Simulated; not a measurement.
# MoSe2: a relaxation

Aim: relax the cell and atoms of MoSe2.

Program: an electronic-structure code. Level of theory: DFT PBE, scalar-relativistic, plane waves, PAW. These are calculated values, not measurements.

**Experimental background.**

For the layered 2H phase, a pair-distribution-function refinement of powder at room temperature gives $a = 3.2875$ Å and $c = 12.9255$ Å [6]. Rietveld refinement of commercial platelets gives $a = 3.285 \pm 0.003$ Å, $c = 12.921 \pm 0.003$ Å and a cell volume of $120.8 \pm 0.2$ Å$^3$ [4], in agreement to within about 0.1 %. An earlier experimental $c$ of 12.93 Å is quoted in [5]. Layer spacings read from electron micrographs are coarser: about 0.64 nm in powder [10], 0.65 nm in a nine-layer film on graphite [11] and 6.7 Å in a few-layer film [8], against roughly 6.5 Å from half of $c$. The indirect gap of a bulk crystal at room temperature is $1.137 \pm 0.001$ eV from photoluminescence and $1.16 \pm 0.02$ eV from a Tauc analysis of absorbance, a difference that the source ascribes to a Stokes shift [1]; it is, however, no larger than about one Tauc uncertainty. The direct A transition at K lies at 1.56 eV at 295 K in photoreflectance [3]. Exciton binding and electron–phonon coupling both place this transition below the static single-particle gap at K. Under hydrostatic pressure the A and B transitions rise by $2.3 \pm 0.1$ and $4.0 \pm 0.1$ meV/kbar [5]. Soft-X-ray photoemission at 14 K, with a resolution of roughly 0.1 eV, shows the top valence bands split by 190 meV at H, which the source takes as the spin–orbit splitting, and by 230 meV at K, where interlayer interaction also contributes [7].

Raman shifts of platelets, fitted linearly up to 7 GPa, increase by $1.68 \pm 0.08$ ($E_{1g}$), $1.3 \pm 0.2$ ($E_{2g}^1$) and $2.9 \pm 0.1$ cm$^{-1}$/GPa ($A_{1g}$) [4]. Metallization pressures spread widely. Infrared transmittance of a crystal in KBr gives an extrapolated indirect gap of 0.4 eV at 20.2 GPa and closure near 40 GPa, without a structural transition [2]; resistivity from the same study, in cubic BN, is quoted as showing metallization complete near 40 GPa [10]. Powder becomes metallic at about 26.1 GPa without a pressure medium and 29.4 GPa in helium [10], while an earlier Raman study in NaCl is quoted at about 18 GPa [10]. The criteria differ (gap extrapolation, transport, changes in Raman spectra), as do the stress conditions, and both may contribute to the spread. In core-level photoemission, a powder electrode has Mo $3d_{5/2}$ at 229.1 eV, Mo $3d_{3/2}$ at 232.2 eV and Se $3d_{5/2}$ at 54.6 eV [9]. The resulting Mo–Se $3d_{5/2}$ separation of 174.5 eV, which is free of the energy reference, matches the 174.4 eV of a slightly Se-poor film on sapphire [8]. Muon spin rotation on samples with dilute intrinsic defects finds a local field saturating near 310 mT at low temperature, interpreted as long-range static magnetic order [6]; this is unusual for a compound generally known as non-magnetic, and is no test of a calculation on the defect-free crystal.

Sources

[1] "Raman Scattering with infrared excitation resonant with MoSe$_2$ indirect band gap" (2022, arXiv:2208.02505)
[2] "Pressure induced metallization with absence of structural transition in layered molybdenum diselenide" (2015, doi:10.1038/ncomms8312)
[3] "Photoacoustic and modulated reflectance studies of indirect and direct band gap in van der Waals crystals" (2017, doi:10.1038/s41598-017-15763-1)
[4] "Mn-Intercalated MoSe$_2$ under pressure: electronic structure and vibrational characterization of a dilute magnetic semiconductor" (2019, arXiv:1906.09923)
[5] "Pressure coefficients for direct optical transitions in MoS2, MoSe2, WS2, and WSe2 crystals and semiconductor to metal transitions" (2016, doi:10.1038/srep26663)
[6] "Magnetism in Semiconducting Molybdenum Dichalcogenides" (2017, arXiv:1711.05392)
[7] "k-dependent proximity-induced modulation of spin-orbit interaction in MoSe2 interfaced with amorphous Pb" (2023, arXiv:2310.11317)
[8] "Structural and Electrical Properties of MoTe$_2$ and MoSe$_2$ Grown by Molecular Beam Epitaxy" (2016, arXiv:1603.02656)
[9] "Molybdenum dichalcogenide cathodes for aluminium-ion batteries" (2019, arXiv:1912.10607)
[10] "Pressure-induced metallization in MoSe2 under different pressure conditions" (2019, doi:10.1039/c8ra09441a)
[11] "Molecular beam epitaxial growth of MoSe2 on graphite, CaF2 and graphene" (2014, arXiv:1412.5728)

Compared below:

From a printed reference work, data compilation, for a bulk crystal of MoSe2: lattice constant a 3.288 Å.

“Pressure coefficients for direct optical transitions in MoS2, MoSe2, WS2, and WSe2 crystals and semiconductor to metal transitions”, 2016, pmc:4877596 quotes, for a bulk crystal of MoSe2: lattice constant c 12.93 Å.

The runs below are set against these values where they give the same quantity.

**1. The structure to begin with**

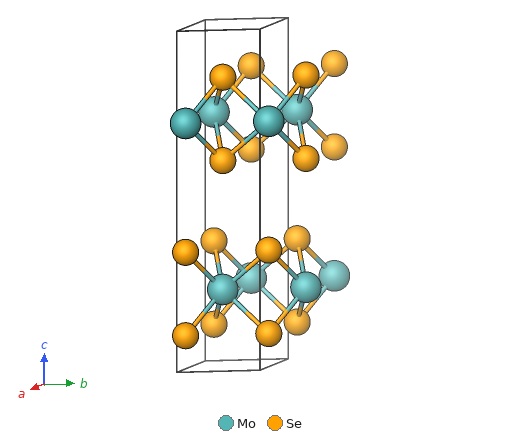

The starting structure, seen slightly off an axis (molybdenum teal, selenium orange). 2×2×1 cells are drawn.

Coordinates:

```
Mo Se
1.0
     3.32226    0.00000    0.00000
    -1.66113    2.87716    0.00000
     0.00000    0.00000   13.54296
Mo Se
2 4
Direct
  0.66667 0.33333 0.75000
  0.33333 0.66667 0.25000
  0.33333 0.66667 0.87222
  0.66667 0.33333 0.37222
  0.33333 0.66667 0.62778
  0.66667 0.33333 0.12778
```

The structure comes from the Materials Project (structure only).

**2. A first look at the start**

input.yaml

```yaml
crystal:
  lattice:
    - [3.3222601882, 0.0, 0.0]
    - [-1.6611300941, 2.877161721, 0.0]
    - [0.0, 0.0, 13.54295655]
  atoms:
    - { symbol: Mo, position: [0.66666667, 0.33333333, 0.75], spin: 1.0 }
    - { symbol: Mo, position: [0.33333333, 0.66666667, 0.25], spin: 1.0 }
    - { symbol: Se, position: [0.33333333, 0.66666667, 0.87222232] }
    - { symbol: Se, position: [0.66666667, 0.33333333, 0.37222232] }
    - { symbol: Se, position: [0.33333333, 0.66666667, 0.62777768] }
    - { symbol: Se, position: [0.66666667, 0.33333333, 0.12777768] }
basis:
  ecutwfc: 420
kpoints:
  mp_grid: { grid: [6, 6, 2] }
hamiltonian:
  xc: pbe
scf:
  occupations: { method: gaussian, width: 0.1 }
  lower_state_search: "off"
output:
  forces: true
  stress: true
  eigenvalues: true
  populations: true
magnetization:
  spin_polarized: true
```

Run with:

```bash
> dft run input.yaml --threads 4 --pin off --max-ram 10240MiB --backend cpu --events-out ev --progress --plain --runs-dir out
```

Log (excerpt; [...] marks lines left out):

```text
[...]
SCF converged after 15 iterations
Magnetization: 0.0000 μB (46.0000 up, 46.0000 down)
Absolute magnetization: 0.0000 μB (∫|ρ↑−ρ↓|, with the PAW one-centre terms)
Spin contamination: 0.0000 ħ² per cell (⟨S²⟩ above its minimum at these occupations)
Per-site moments (μB) at R_I (Å): [(-6.926769207828042e-7, 1.0450991227648339), (-6.926769209637054e-7, 1.0450991227648336), (5.444816491277206e-7, 1.0450991227648339), (5.44481649054264e-7, 1.0450991227648339), (5.444816491377315e-7, 1.0450991227648339), (5.444816491932477e-7, 1.0450991227648336)]
Free energy (F): -31792.434395 eV
[...]
E sigma→0 (E₀):  -31792.434395 eV
Fermi energy:    11.724894 eV
[...]
  atom   4  Se     0.00000000     0.00000000     0.18251433
  atom   5  Se     0.00000000    -0.00000000    -0.18251433
  atom   6  Se     0.00000000     0.00000000    -0.18251433
[...]
--- Stress (GPa, compression-positive) ---
        0.659729       0.000000      -0.000000
        0.000000       0.659729       0.000000
       -0.000000       0.000000       2.333253
  P = ⅓ Tr σ = 1.2176 GPa (12.176 kbar)
--- Band table (eV; the first three rows and the last of 28) ---
[...]
--- Löwdin populations: 6 sites ---
  site symbol       q [e]    m [muB]
     0     Mo     13.7511    -0.0000
     1     Mo     13.7511    -0.0000
     2     Se     16.0406     0.0000
     3     Se     16.0406     0.0000
     4     Se     16.0406     0.0000
     5     Se     16.0406     0.0000
  spilling = 0.003644 (of n_electrons = 92.000000)
```

Run time: 4.2 s. Hardware: 4 threads of AMD EPYC 7R43 (Zen 3), shared host; peak memory 0.66 GiB.

By site:

| atom | Löwdin electrons |
| --- | --- |
| Mo1 | 13.75 |
| Mo2 | 13.75 |
| Se3 | 16.04 |
| Se4 | 16.04 |
| Se5 | 16.04 |
| Se6 | 16.04 |

The Löwdin counts miss 0.34 of the 92 electrons, which the atomic orbitals do not span, so they are no charges.

The probe gives pressure 1.2 GPa, largest force 0.18 eV/Å, gap on this mesh 1.06 eV. By this gap the next run takes a mesh of 12×12×2 and a smearing of 0.02 eV.

[end of part 1 of 3]
